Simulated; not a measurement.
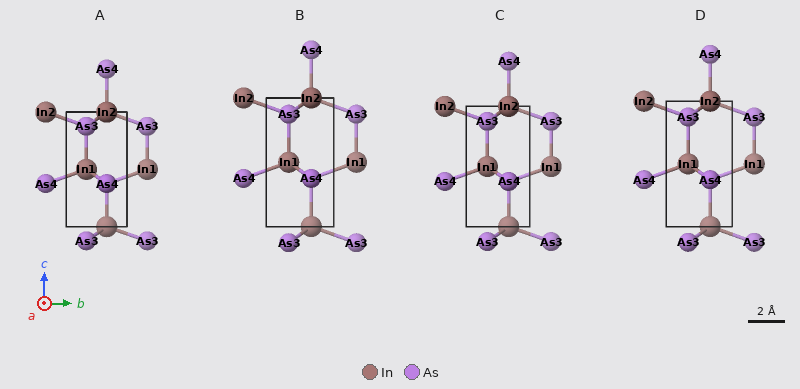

4 geometries from one relaxation of solid InAs (a generated structure, set up in P6_3mc) (coarse preliminary run), in shuffled order. A ball-and-stick model of the cell of the calculation, seen along the a axis.

Case: Ga → In, N → As on all its sites, cell and atoms relaxed.

Theory: DFT PBE, scalar-relativistic, plane waves, PAW. Set-up: plane-wave cutoff 420 eV; k-point mesh 6 × 6 × 4; occupations gaussian; smearing width 0.1 eV; no spin polarisation; cell and atoms relaxed; force threshold 0.05 eV/Å; at most 60 steps.

> Put them in the order of the run, from the start to the converged end.

A, C, D, B. They are steps 0, 1, 2, 5, at +664 meV per atom, +195 meV per atom, +32.4 meV per atom relative to the last. The energy falls by 664 meV per atom in 4 accepted moves (5 points after the start). The largest force component goes from 0.11 to 0.011 eV/Å. Pressure: 34.80 GPa at the start and 0.21 GPa at the end. The SCF was repeated once at an unchanged geometry on a basis and grid sized afresh for the cell, which shifted the energy by 6.9 meV per atom at most. The largest moves relative to the cell, 0.010 Å, are those of In1, In2, As3 and As4. As3 goes along −c. Largest moves by element: As 0.010 Å, In 0.010 Å. The volume changes by +38.7 %, with a = b 3.921 → 4.359 Å (+11.2 %), c 6.387 → 7.169 Å (+12.2 %). Near-neighbour distances that change, for instance: In1–As4 2.397 → 2.674 Å, In1–As3 2.406 → 2.681 Å. The space group stays P6_3mc (No. 186).

Time and hardware: the PBE cell relaxation behind this (4 atoms in its input) took 42 s of wall time on one thread of Arm Neoverse V1, with a peak memory of 0.37 GiB. The command was `dft run input.yaml --threads 1 --pin off --max-ram 2560MiB --backend cpu --events-out ev --progress --plain --runs-dir out`. The host was shared with other jobs. The program was a development build.
